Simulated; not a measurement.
## Energy of ZrO2 along a shift of atoms along one path

System: ZrO2 (12 atoms in the cell).
Method: DFT PBEsol, scalar-relativistic, plane waves, PAW, PAW set soft_1, no spin polarisation.

The 5 runs differ only in the geometry, by a shift of atoms along one path in a fixed cell. The shift s is measured from run 3: O10 moves along the Cartesian direction (0.00, 0.00, −1.00), and O9, O11 and O12 with it in fixed proportion. The structure derives from a Materials Project entry.

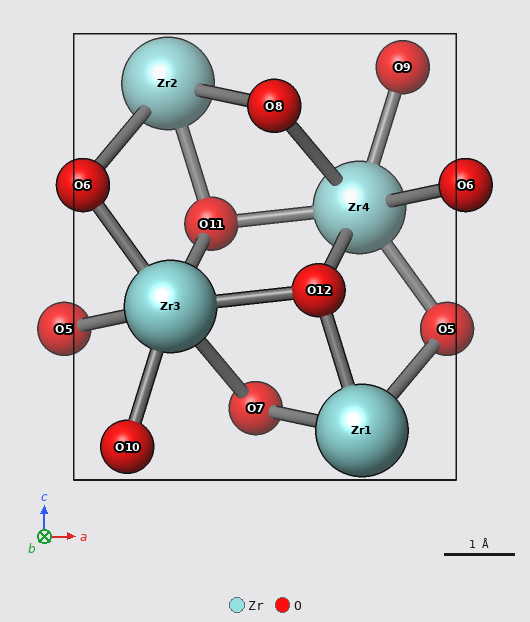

Figure 1. The structure of run 3 (ball-and-stick view of the cell of the calculation, along the b axis; atoms are numbered from 1 in the order of the input).

### Input of run 3
```yaml
crystal:
  lattice:
    - [5.5026985871, 0.0, 0.0]
    - [0.0, 3.2893759801, 0.0]
    - [0.0, 0.0, 6.4135441329]
  atoms:
    - { symbol: Zr, position: [0.7532561279, 0.25, 0.1110261119] }
    - { symbol: Zr, position: [0.2467438721, 0.75, 0.8889738881] }
    - { symbol: Zr, position: [0.2532561279, 0.25, 0.3889738881] }
    - { symbol: Zr, position: [0.7467438721, 0.75, 0.6110261119] }
    - { symbol: O, position: [0.9757016428, 0.75, 0.338857752] }
    - { symbol: O, position: [0.0242983572, 0.25, 0.661142248] }
    - { symbol: O, position: [0.4757016428, 0.75, 0.161142248] }
    - { symbol: O, position: [0.5242983572, 0.25, 0.838857752] }
    - { symbol: O, position: [0.8599453482, 0.75, 0.9254441571] }
    - { symbol: O, position: [0.1400546518, 0.25, 0.0745558429] }
    - { symbol: O, position: [0.3599453482, 0.75, 0.5745558429] }
    - { symbol: O, position: [0.6400546518, 0.25, 0.4254441571] }
basis:
  ecutwfc: 520.0
kpoints:
  mp_grid: { grid: [4, 8, 4] }
hamiltonian:
  xc: pbesol
  pseudopotentials: { kind: paw, paw: { folder: soft_1 } }
scf:
  occupations: { method: gaussian, width: 0.05 }
output:
  forces: true
  stress: true
  eigenvalues: true
```

Command:
```bash
dft run input.yaml --threads 4 --pin off --max-ram 8192MiB --backend cpu --events-out ev --progress --plain --runs-dir out
```

Lattice vectors (Å) and fractional positions of run 3:
```
   5.502699    0.000000    0.000000
   0.000000    3.289376    0.000000
   0.000000    0.000000    6.413544
Zr  0.753256  0.250000  0.111026
Zr  0.246744  0.750000  0.888974
Zr  0.253256  0.250000  0.388974
Zr  0.746744  0.750000  0.611026
O   0.975702  0.750000  0.338858
O   0.024298  0.250000  0.661142
O   0.475702  0.750000  0.161142
O   0.524298  0.250000  0.838858
O   0.859945  0.750000  0.925444
O   0.140055  0.250000  0.074556
O   0.359945  0.750000  0.574556
O   0.640055  0.250000  0.425444
```

Run 2 differs from it as follows:
```diff
-    - { symbol: O, position: [0.8599453482, 0.75, 0.9254441571] }
-    - { symbol: O, position: [0.1400546518, 0.25, 0.0745558429] }
-    - { symbol: O, position: [0.3599453482, 0.75, 0.5745558429] }
-    - { symbol: O, position: [0.6400546518, 0.25, 0.4254441571] }
+    - { symbol: O, position: [0.8599453482, 0.75, 0.9122635666] }
+    - { symbol: O, position: [0.1400546518, 0.25, 0.0877364334] }
+    - { symbol: O, position: [0.3599453482, 0.75, 0.5877364334] }
+    - { symbol: O, position: [0.6400546518, 0.25, 0.4122635666] }
```

### Results, with one run withheld

```tsv
run	shift s of O10 (Å)	free energy per atom, from the lowest run given (meV)	pressure (GPa)	gap on the mesh (eV)	force along the path (eV/Å)
1	−0.1692	93.80	12.14	2.35	14.028
2	−0.0845	?	?	?	?
3	0.0000	0.00	8.02	2.89	−0.021
4	0.0845	20.42	9.04	3.08	−5.643
5	0.2537	168.08	16.08	3.22	−14.953
```

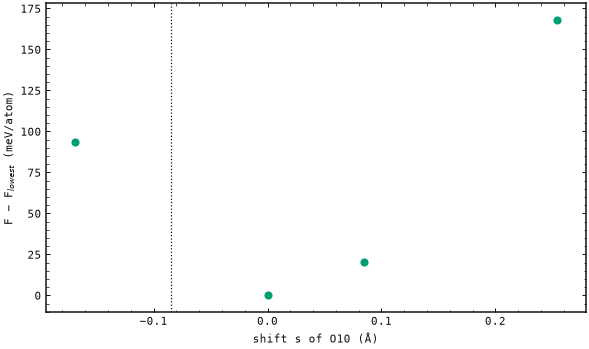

Figure 2. Free energy per atom of the runs given; the dotted line marks run 2.

What should run 2 give?

A quadratic polynomial in the coordinate, fitted to the 4 runs given, misses them by at most 2.68 meV per atom. With x = s − 0.0422, it reads F = 5.1806 + 177.9 x + 2812.5 x² (meV per atom). At run 2 it gives 27.79 meV per atom, and the run itself gives 22.17. The slope of the fit gives a force −dF/ds of 6.417 eV/Å along the path (summed over the atoms that move), and the printed forces give 6.475 eV/Å. The fit has its minimum at s = 0.0106 Å. So low a polynomial doesn't follow these energies more closely. The gap on the mesh goes, without turning, from 2.35 eV in run 1 to 3.22 eV in run 5; run 2 has 2.63 eV. These are gaps of this functional on this mesh, which can miss the band edges; they aren't the measured gap.

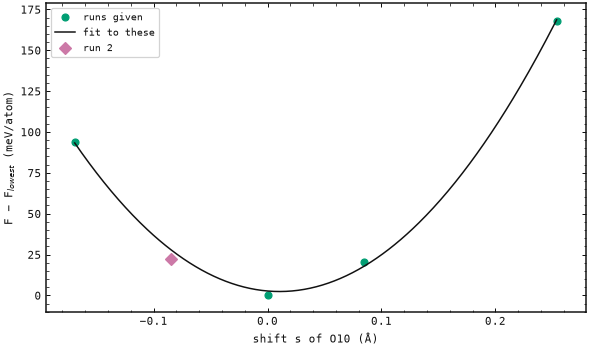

Figure 3. The fit and the withheld run.

### Output, shortened to warnings, some set-up lines, iterations and results (run 2)
```
Warning: [file] the record states the generating functional pbe (its physics header spells it `PBE`), which answers neither for hamiltonian.xc's functional nor for the pbesol family's — results may be inconsistent (PPs are generated against a specific XC)
Warning: [file] the record states the generating functional pbe (its physics header spells it `PBE`), which answers neither for hamiltonian.xc's functional nor for the pbesol family's — results may be inconsistent (PPs are generated against a specific XC)
Basis set: ecut = 520 eV, 3091 PW (Γ), exchange–correlation on 90×50×96 points (8 copies of the dense FFT grid, shifted against one another)
Symmetry: 8 space group operations
k-points: 45 of 128
Initial density: superposition of atomic densities (chi_scale 0.1, normalization cell, long waves kept (reshape's long-wave potential 0.00 eV rms))
[...]
SCF iter   1: F=—  HF=-21022.032778 eV  |F-HF|=—  |Δ(HF+E_count)|=         —  Δρ=5.70e-2  dr2=2.53e0  ethr=3.10e-3  ⟨swp⟩=5.7  Hψ=10196  notcnv=0  defer=1
SCF iter   2: F=—  HF=-21022.027971 eV  |F-HF|=—  |Δ(HF+E_count)|=   4.81e-3  Δρ=3.11e-2  dr2=6.48e-1  ethr=2.63e-3  ⟨swp⟩=2.9  Hψ=4743  notcnv=0  defer=221
SCF iter   3: F=—  HF=-21022.100328 eV  |F-HF|=—  |Δ(HF+E_count)|=   7.24e-2  Δρ=1.48e-2  dr2=1.94e-1  ethr=6.75e-4  ⟨swp⟩=2.0  Hψ=4045  notcnv=0  defer=221
SCF iter   4: F=—  HF=-21022.081385 eV  |F-HF|=—  |Δ(HF+E_count)|=   1.89e-2  Δρ=2.43e-3  dr2=4.55e-3  ethr=2.02e-4  ⟨swp⟩=2.0  Hψ=4133  notcnv=0  defer=221
SCF iter   5: F=—  HF=-21022.083852 eV  |F-HF|=—  |Δ(HF+E_count)|=   2.47e-3  Δρ=1.43e-3  dr2=1.72e-3  ethr=4.74e-6  ⟨swp⟩=2.0  Hψ=4224  notcnv=0  defer=86
SCF iter   6: F=—  HF=-21022.083717 eV  |F-HF|=—  |Δ(HF+E_count)|=   1.35e-4  Δρ=2.26e-4  dr2=2.85e-5  ethr=1.79e-6  ⟨swp⟩=2.0  Hψ=3885  notcnv=0  defer=86
SCF iter   7: F=—  HF=-21022.083705 eV  |F-HF|=—  |Δ(HF+E_count)|=   1.19e-5  Δρ=3.07e-5  dr2=8.48e-7  ethr=2.97e-8  ⟨swp⟩=2.8  Hψ=5037  notcnv=0  defer=86
SCF iter   8: F=-21022.083706 eV  HF=-21022.083706 eV  |F-HF|=6.25e-9  |Δ(HF+E_count)|=   5.01e-7  Δρ=4.59e-6  dr2=1.61e-8  ethr=1.04e-10  ⟨swp⟩=11.5  Hψ=11663  notcnv=0
SCF 1 converged in 8 iterations: F = -21022.083706 eV  dr2 = 1.61e-8
SCF converged after 8 iterations
Free energy (F): -21022.083706 eV
Harris-Foulkes:  -21022.083706 eV  (|F-HF|=6.25e-9)
Internal energy: -21022.083706 eV  (E = F + TS)
E sigma→0 (E₀):  -21022.083706 eV
Fermi energy:    15.464831 eV
--- Per-component energies (eV) ---
  E_band       = -48.389774
  E_kinetic    = 2633.461032
  E_local      = -3657.030709  (includes V_loc(G=0)·N_el)
  E_nonlocal   = 717.520720
  E_hartree    = 1228.552552
  E_xc         = -1193.285258
  E_vxc        = -1472.817798  (∫ρ·V_xc dr)
  E_paw        = -12893.888200  (= ΣΔE_a)
  E_vpaw       = -726.629696  (= ΣTr[D̂ρ^β])
  E_aug_tail   = 0.001661  (compensation charges beyond the density's cutoff)
  E_ewald      = -7858.360691
  E_core_change = 0.945187  (= ΣΔE_core)
  E_smearing   = -0.000000  (= −TS)
  E_closure    = 0.000000  (closes the sum)
  Σ components = -21022.083706   (vs F -21022.083706, Δ=0.00e0)
--- Forces (eV/Å), atoms counted from 1 ---
  atom   1  Zr     0.10633144     0.00000000    -0.68278656
  atom   2  Zr    -0.10633144     0.00000000     0.68278656
  atom   3  Zr     0.10633144     0.00000000     0.68278656
  atom   4  Zr    -0.10633144     0.00000000    -0.68278656
  atom   5  O      0.10603148     0.00000000     0.03113932
  atom   6  O     -0.10603148     0.00000000    -0.03113932
  atom   7  O      0.10603148     0.00000000    -0.03113932
  atom   8  O     -0.10603148     0.00000000     0.03113932
  atom   9  O      0.24649237     0.00000000     1.61883361
  atom  10  O     -0.24649237     0.00000000    -1.61883361
  atom  11  O      0.24649237     0.00000000    -1.61883361
  atom  12  O     -0.24649237     0.00000000     1.61883361
  max |Σ_I F_I| component: 4.44e-16 eV/Å
--- Stress (GPa, compression-positive) ---
        7.274901       0.000000       0.000000
        0.000000       7.449592       0.000000
        0.000000       0.000000      12.166837
  P = ⅓ Tr σ = 8.9638 GPa (89.638 kbar)
```

Warnings of the run: the PAW datasets were made with another functional.

Timing: 5 timed runs behind this (PBEsol single point; inputs of 12 atoms) took 12 to 14 s of wall time each (median 12 s), on 4 threads of Arm Neoverse N1. The hosts were shared, and the program was a development build.
